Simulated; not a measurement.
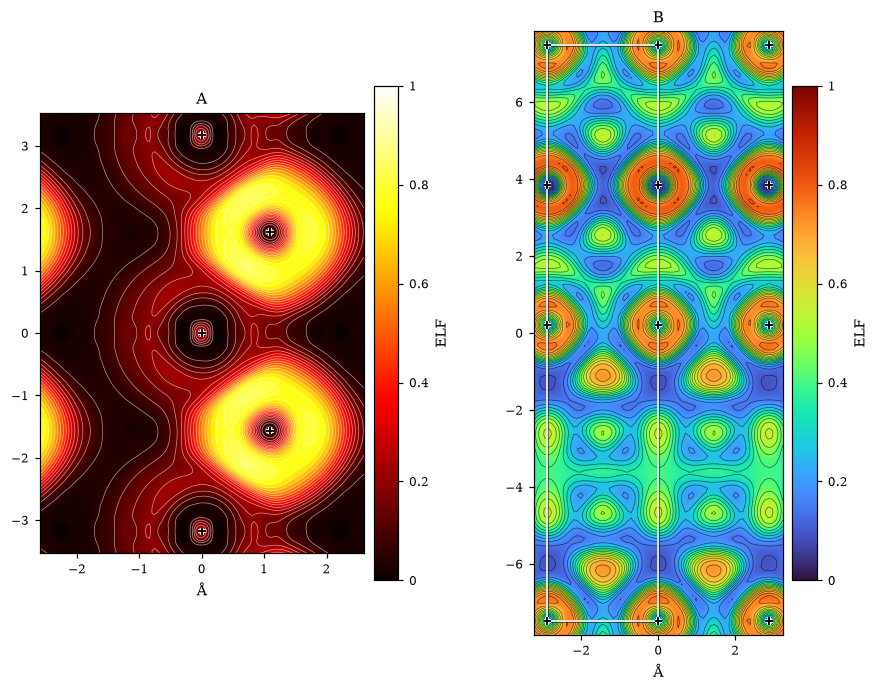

The ELF of 2 systems, each on a plane through atoms (crosses mark nuclei in the plane).

The calculation used an electronic-structure code, DFT r2SCAN, scalar-relativistic, plane waves, PAW.

System 1: GaN, the (101) plane of the calculation cell. Space group P1; a structure from a database of computed crystals, not necessarily the ambient phase; changed on purpose from its base cell (all N atoms moved 0.1 A in one direction); not relaxed (largest force 1.1 eV/Å).

System 2: Mo2N, the (100) plane of the conventional cell. Space group R-3m; a cell that goes back to a database of computed crystals (as listed there, or changed since), not necessarily the ambient phase; computed without spin polarisation.

### Match each panel to its system.

Panel A is system 1, GaN: the plane holds Ga and N. Ga–N (1.91 Å): the ELF peaks at about 0.85 in the valence shell of N, 0.6 Å from its nucleus, and is about 0.50 at the midpoint. Panel B is system 2, Mo2N: the plane holds Mo and N. Mo–Mo (2.88 Å): the ELF is about 0.30 at the midpoint: no localised pair shows between them.

Wall times: r2SCAN single point (8 atoms), 1.7 min on one thread of Intel Xeon Platinum 8488C (Sapphire Rapids); r2SCAN cell relaxation (3 atoms), 4.1 min on one thread of Intel Xeon Platinum 8259CL (Skylake/Cascade Lake). The times give a sense of scale, and aren't a controlled comparison. The hosts were shared, so the times are rough. The program was a development build.
